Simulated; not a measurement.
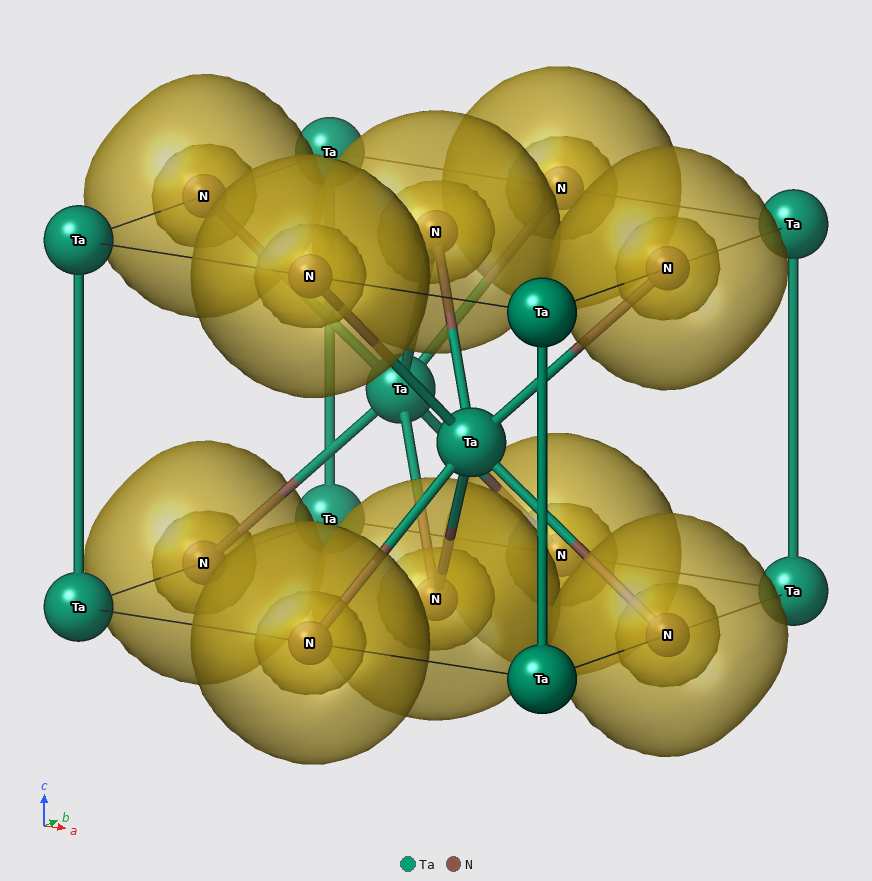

Figure 1: TaN. Isosurface of the electron localisation function at 0.65 (yellow), seen slightly off an axis. Only the valence region is drawn (cores and ρ < 0.01 e/Å³ removed). Sticks mark near contacts.

Space group P6/mmm; changed on purpose from its base cell (biaxial strain in the a-b plane, c and atoms relaxed: +6.0 %); computed pressure about −18 GPa in this cell.

The calculation used an electronic-structure code, DFT r2SCAN, scalar-relativistic, plane waves, PAW.

```cif
data_structure
_symmetry_space_group_name_H-M 'P 1'
_symmetry_Int_Tables_number 1
_cell_length_a 5.5536
_cell_length_b 5.5536
_cell_length_c 2.8321
_cell_angle_alpha 90.000
_cell_angle_beta 90.000
_cell_angle_gamma 120.000
_cell_volume 75.65
loop_
_atom_site_label
_atom_site_type_symbol
_atom_site_fract_x
_atom_site_fract_y
_atom_site_fract_z
_atom_site_occupancy
Ta1 Ta 0.00000 0.00000 0.00000 1
Ta2 Ta 0.33333 0.66667 0.50000 1
Ta3 Ta 0.66667 0.33333 0.50000 1
N1 N 0.50000 0.00000 0.00000 1
N2 N 0.50000 0.50000 0.00000 1
N3 N 0.00000 0.50000 0.00000 1
```

Q: Where are the electrons localised?

A: At this value the surface marks out three regions wrapped around N (the valence shell of each), counted in one cell of 6 atoms. Any copies at cell faces, edges or corners count once. Profiles from the grid: Ta–N (2.14 Å): the ELF peaks at about 0.85 in the valence shell of N, 0.6 Å from its nucleus, and is about 0.25 at the midpoint (no localised pair shows between them). Ta–Ta (2.83 Å): the ELF is about 0.20 at the midpoint (no shared electron pair shows on this line).

Q: Metal or insulator at this level of theory?

A: It has no gap at the Fermi level in this calculation; for some compounds with open d or f shells that is a failure of the functional, or of the magnetic order tried, and not a property.

Cost: the r2SCAN cell relaxation behind this (6 atoms in its input) took 2.2 min on one thread of Intel Xeon Platinum 8488C (Sapphire Rapids), with a peak memory of 0.86 GiB. Launch command: `dft run input.yaml --threads 1 --pin off --max-ram 2560MiB --backend cpu --events-out ev --progress --plain --runs-dir out`. The host was shared, so the time is rough. The program was a development build.
